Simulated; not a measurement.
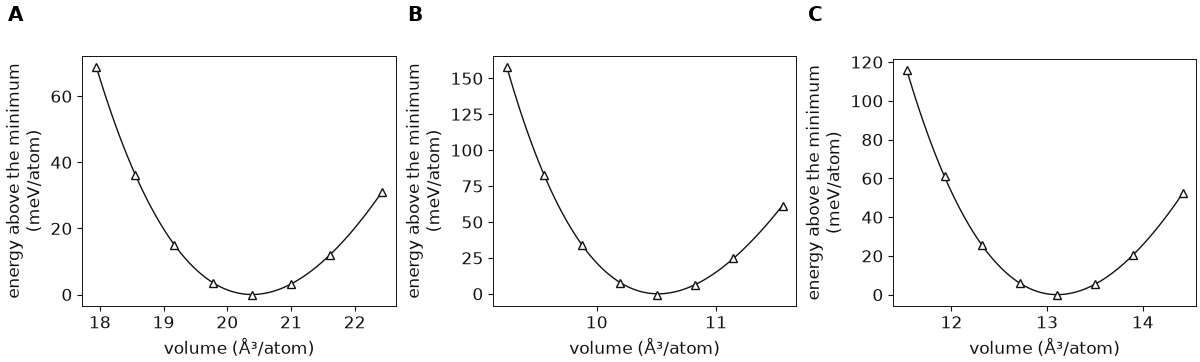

Each panel shows the energy above the minimum against volume for one of these solids: Ge, P4_32_12 (No. 96); Hf₃N₄, I-43d (No. 220); NiGe, Pnma (No. 62).

Method: third-order Birch-Murnaghan fit to density functional energies at scaled volumes of the given relaxed cell, shape and atoms relaxed at each volume; energies count from the fitted minimum; plane waves with PAW datasets, Γ-centred k mesh. Level: PBEsol, no spin polarisation.

Question: Match the panels to the solids.

Answer: A is Ge (energy above the minimum from 0.0 meV/atom to 68.8 meV/atom, V0 20.39 Å³/atom, B0 58.7 GPa); B is Hf₃N₄ (energy above the minimum from −0.5 meV/atom to 157.6 meV/atom, V0 10.51 Å³/atom, B0 241 GPa); C is NiGe (energy above the minimum from 0.0 meV/atom to 115.7 meV/atom, V0 13.11 Å³/atom, B0 153 GPa).

For Ge, limits of the calculation: a crossing between the sampled k points may be missed.

For NiGe, limits of the calculation: no spin polarisation, a magnetic state may lie lower.

Run times: 24 of the runs behind this (inputs of 8 to 14 atoms) needed 10 s to 5.9 min of wall time each (median 59 s), on 2 to 4 threads of various AMD EPYC, Arm Neoverse and Intel Xeon processors. The hosts were shared, so the times are rough. The program was a development build.
